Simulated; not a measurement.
Consider CsH.

Input

```
crystal:
  lattice:
    - [3.891614945, 0.0, 0.0]
    - [0.0, 3.8130657897, 0.0]
    - [0.0, 0.0, 3.8130657897]
  atoms:
    - { symbol: Cs, position: [0.0, 0.0, 0.0] }
    - { symbol: H, position: [0.5, 0.5, 0.5] }
kpoints:
  mp_grid: { grid: [4, 4, 4] }
  band_path:
    path:
      - [0.0, 0.0, 0.0]
      - [0.0, 0.5, 0.0]
      - [0.5, 0.5, 0.0]
      - [0.5, 0.5, 0.5]
      - [0.5, 0.0, 0.0]
    npoints: 1
hamiltonian:
  xc: hse06
scf:
  occupations: { method: fixed }
  n_extra_bands: 4
output:
  forces: true
  stress: true
  eigenvalues: true
  write_density: true
  write_potential: true
  elf: true
  volumetric_format: npy
```

Run with:

```sh
dft run input.yaml --threads 4 --pin off --max-ram 3686MiB --backend cpu --events-out ev --progress --plain --runs-dir out
```

Below, planes, directions and counts refer to the conventional cell (a = 3.81 Å, b = 3.81 Å, c = 3.89 Å, α = 90.00°, β = 90.00°, γ = 90.00°).

Space group P4/mmm; a cell that goes back to a database of computed crystals (as listed there, or changed since), not necessarily the ambient phase; started from the database structure prototype, which need not be the ambient phase; changed on purpose from its base cell (uniaxial x strain +2.1%).

The calculation used an electronic-structure code, DFT, HSE06, plane waves, PAW.

**What can the converged valence pseudo-density and electron localisation function tell about the bonding?**

Cs–H (3.33 Å): the density is about 0.07 e/Å³ at the midpoint; the ELF climbs to about 1 towards the hydrogen.

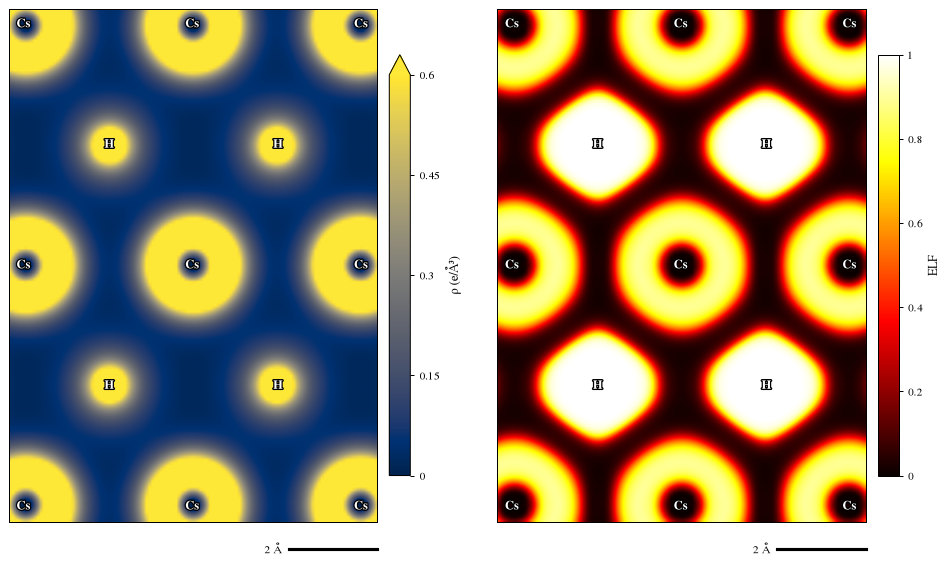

Computed valence pseudo-density and electron localisation function on the (011̄) plane of the conventional cell, in this order. 

The density is the valence pseudo-density of a PAW calculation; it isn't the true density close to the nuclei.

The HSE06 single point behind this (2 atoms in its input) took 19 s (wall time) on 4 threads of Arm Neoverse N1, with a peak memory of 0.77 GiB. The host was shared, so the time is rough. The program was a development build.
